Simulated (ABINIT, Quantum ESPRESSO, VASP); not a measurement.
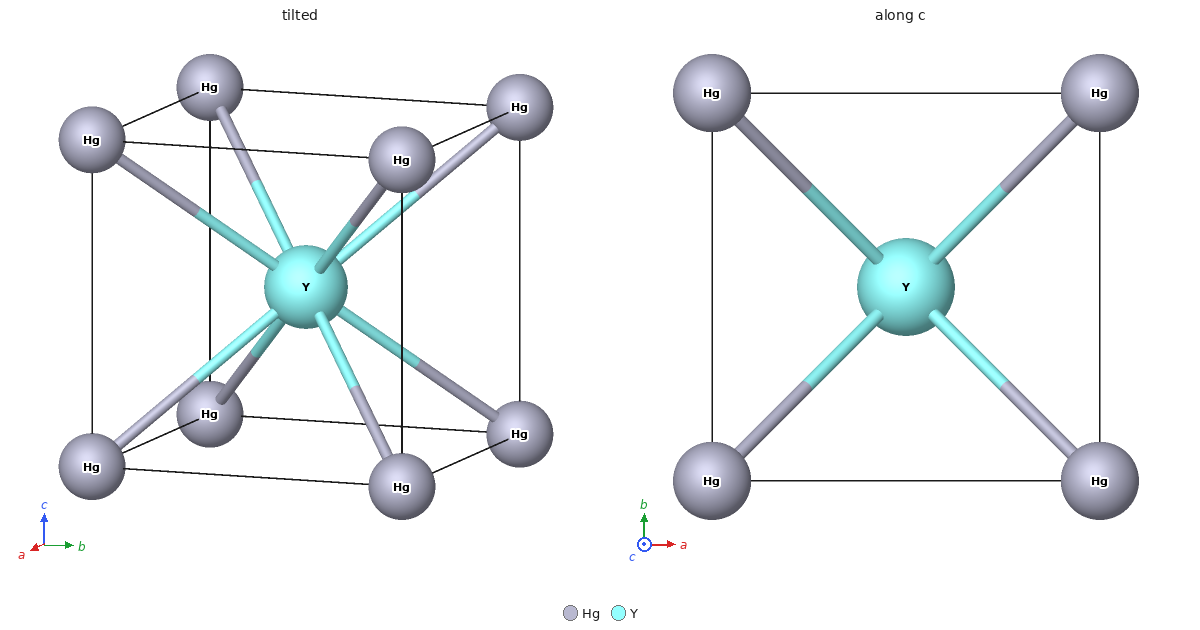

YHg, caesium chloride (CsCl, B2) type, space group Pm-3m (No. 221), a = 3.680 Å, b = 3.680 Å, c = 3.680 Å, α = 90.00°, β = 90.00°, γ = 90.00° (24.92 Å³/atom). An orthographic ball-and-stick view of the structure, slightly off an axis and along the c axis. The wireframe shows the conventional unit cell. The cell is a structure as deposited in the Crystallography Open Database.

The cell was scaled uniformly, at fixed shape and fractional positions, in three programs or potential sets. Alike in all runs: functional PBE; k mesh 7 × 7 × 7 on the run's cell of 2 atoms; occupations fermi-dirac, width 0.05 eV; no spin polarisation; no spin-orbit coupling.

Energies from Quantum ESPRESSO (SSSP 1.3 efficiency):

| volume (Å³/atom) | E − E(lowest point) (meV/atom) |
| --- | --- |
| 23.423 | 54.85 |
| 23.921 | 33.06 |
| 24.420 | 17.25 |
| 24.918 | 6.83 |
| 25.416 | 1.24 |
| 25.915 | 0.00 |
| 26.413 | 2.65 |

### Fit a third-order Birch-Murnaghan equation of state to these points.

V0 = 25.82 Å³/atom (a0 = 3.724 Å), B0 = 66.3 GPa and B0′ = 4.5. V0 lies 3.6 % above the volume of the cell as given.

The same fit in all programs:

| program | V0 (Å³/atom) | a0 (Å) | B0 (GPa) | B0′ |
| --- | --- | --- | --- | --- |
| Quantum ESPRESSO (SSSP 1.3 efficiency) | 25.82 | 3.724 | 66.3 | 4.5 |
| ABINIT (JTH PAW PBE v2.0) | ? | ? | ? | ? |
| VASP (PBE potentials, release 64 Hg, Y_sv) | 25.88 | 3.727 | 66.1 | 4.5 |

### What does ABINIT (JTH PAW PBE v2.0) give?

V0 = 25.86 Å³/atom, a0 = 3.726 Å, B0 = 66.1 GPa and B0′ = 4.5. The other rows span 25.82 to 25.88 Å³/atom and 66.1 to 66.3 GPa.

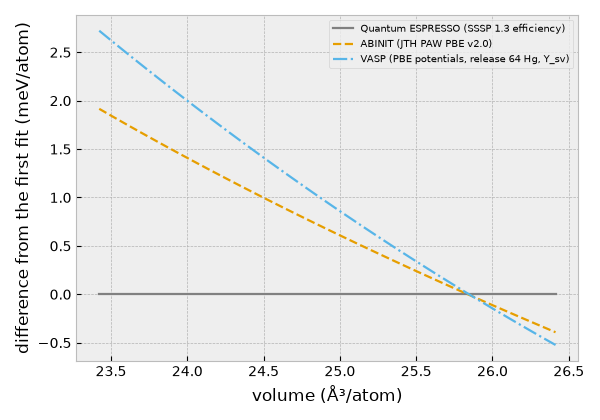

Each fitted curve, counted from its own minimum, less that of Quantum ESPRESSO (SSSP 1.3 efficiency). With one functional throughout, the spread comes from potentials, basis sets and numerical settings; B0′ is uncertain by a few tenths over so narrow a range.

Wall time of the runs with 2 atoms in the input: PBE equation of state in Quantum ESPRESSO, 2.4 min on one thread of Arm Neoverse V2. The hosts were shared, so the times are rough. Quantum ESPRESSO was version 7.5.
